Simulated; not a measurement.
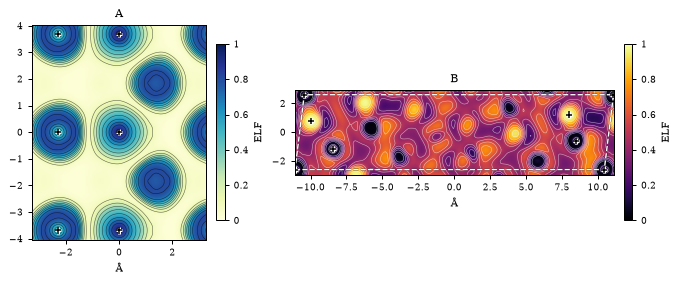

The electron localisation function of 2 systems, each on a plane through atoms (crosses mark nuclei in the plane).

All numbers below come from DFT PBE, scalar-relativistic, plane waves, PAW.

System 1: Al$_{3}$H$_{2}$, the (111) plane of the conventional cell. Space group R-3m; started from the tetradymite_166 prototype, which need not be the ambient phase; computed without spin polarisation.

```
Al H
1.0
     3.02794    0.00000    0.00000
    -1.51397    2.62227    0.00000
     0.00000    0.00000   21.29673
Al H
9 6
Direct
  0.00000 0.00000 0.00000
  0.66667 0.33333 0.33333
  0.33333 0.66667 0.66667
  0.00000 0.00000 0.21831
  0.66667 0.33333 0.55164
  0.33333 0.66667 0.88498
  0.66667 0.33333 0.11502
  0.33333 0.66667 0.44836
  0.00000 0.00000 0.78169
  0.33333 0.66667 0.08178
  0.00000 0.00000 0.41511
  0.66667 0.33333 0.74844
  0.33333 0.66667 0.25156
  0.00000 0.00000 0.58489
  0.66667 0.33333 0.91822
```

System 2: CdF$_{2}$, the (001) plane of the conventional cell. Space group Pnma; a cell that goes back to a database of computed crystals (as listed there, or changed since), not necessarily the ambient phase; started from the database_62 prototype, which need not be the ambient phase.

```yaml
crystal:
  lattice:
    - [5.86410, 0.00000, 0.00000]
    - [0.00000, 3.69154, 0.00000]
    - [0.00000, 0.00000, 7.20263]
  atoms:
    - { symbol: Cd, position: [0.74268, 0.25000, 0.09607] }
    - { symbol: Cd, position: [0.24268, 0.25000, 0.40393] }
    - { symbol: Cd, position: [0.25732, 0.75000, 0.90393] }
    - { symbol: Cd, position: [0.75732, 0.75000, 0.59607] }
    - { symbol: F, position: [0.63388, 0.25000, 0.40919] }
    - { symbol: F, position: [0.13388, 0.25000, 0.09081] }
    - { symbol: F, position: [0.36612, 0.75000, 0.59081] }
    - { symbol: F, position: [0.86612, 0.75000, 0.90919] }
    - { symbol: F, position: [0.49735, 0.25000, 0.84796] }
    - { symbol: F, position: [0.99735, 0.25000, 0.65204] }
    - { symbol: F, position: [0.50265, 0.75000, 0.15204] }
    - { symbol: F, position: [0.00265, 0.75000, 0.34796] }
```

Which map belongs to which system?

Answer. Panel A is system 2, CdF$_{2}$: the plane holds Cd and F. Cd–F (2.29 Å): the ELF peaks at about 0.80 in the valence shell of F, 0.6 Å from its nucleus, and drops to about 0.05 between the two atoms: no shared electron pair shows on this line. Panel B is system 1, Al$_{3}$H$_{2}$: the plane holds Al and H. Al–H (1.89 Å): the ELF climbs to about 1 towards the hydrogen.

Timing: of two timed runs behind this (PBE cell relaxation; inputs of 5 to 12 atoms), the shorter needed 73 s of wall time and the longer 3.6 min, on one thread of Arm Neoverse V1 or Arm Neoverse V2. Launch command: `dft run input.yaml --threads 1 --pin off --max-ram 2560MiB --backend cpu --events-out ev --progress --plain --runs-dir out`. The hosts were shared, and the program was a development build.
